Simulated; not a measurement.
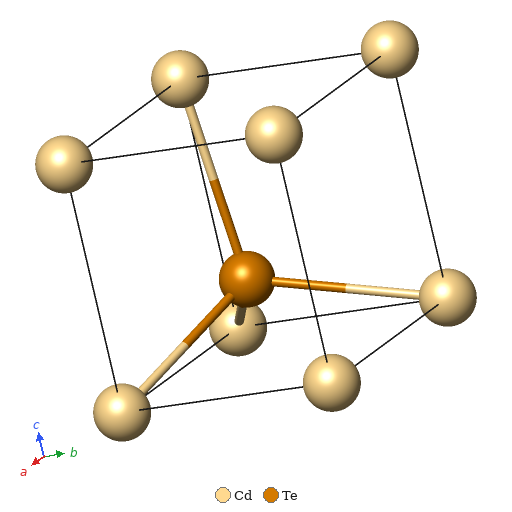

System: substitution (removed Te, added Sb) in CdTe. The picture shows the cell.

Structure:
```yaml
crystal:
  lattice:
    - [0.00000, 3.30960, 3.30960]
    - [3.30960, 0.00000, 3.30960]
    - [3.30960, 3.30960, 0.00000]
  atoms:
    - { symbol: Cd, position: [0.00000, 0.00000, 0.00000] }
    - { symbol: Te, position: [0.25000, 0.25000, 0.25000] }
```

Calculation: charge states of a point defect in a periodic supercell, each relaxed, energies over the elements' standard states with the Fermi level at the host's valence band top, point-charge and potential alignment terms added, no band filling term, levels over that top; plane waves with PAW datasets; energies extrapolated to zero smearing. Level: PBE, allowed.

- host atoms in supercell: 32
- wave cutoff: 420 eV
- k mesh: 2×2×2
- occupations: Gaussian
- smearing width: 0.01 eV
- k shift: (0.5, 0.5, 0.5) (mesh steps)
- start displacement: 0 Å
- defect kind: substitution
- removed element: Te
- added element: Sb
- defect place: (0.25, 0.25, 0.25) (fraction of the host cell vector)
- host gap: 0.584 eV
- static dielectric xx yy zz: (12.6, 12.6, 12.6)

What does the calculation give for the formation energy of each charge state against the Fermi level?

The stable charge changes at 0.10 eV (0/−1) above the valence band top. The lowest state is 0 at the valence band top, −1 at mid-gap and −1 at the conduction band bottom, 0.58 eV higher. With the Fermi level at mid-gap the formation energy is 1.5 eV against the elements' standard states.

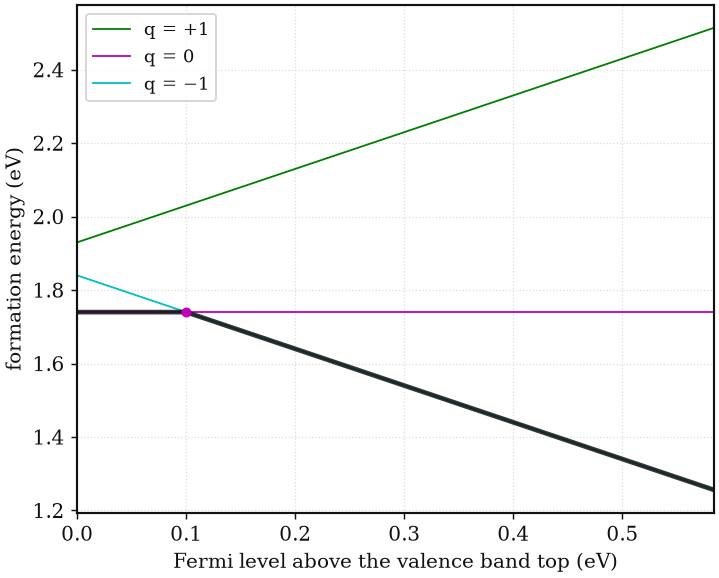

The thick line follows the lowest charge state; the axis spans the host's computed gap.

Limits of the calculation: charged cell in a neutralising background; coarse k mesh; narrow smearing for a metal; potential alignment in doubt; small supercell; symmetry that the supercell leaves at the site kept.

Wall time of the runs with 32 atoms in the input: PBE single point, 12 s on 4 threads of Intel Xeon 6975P-C (Granite Rapids); PBE relaxation (3 runs), 96 s to 3.8 min each on 4 threads of Intel Xeon Platinum 8259CL (Skylake/Cascade Lake). Launch command: `dft run input.yaml --threads 4 --pin off --max-ram 10240MiB --backend cpu --events-out ev --progress --plain --runs-dir out`. The times give a sense of scale, and aren't a controlled comparison. The machines were shared with other jobs. The program was a development build.
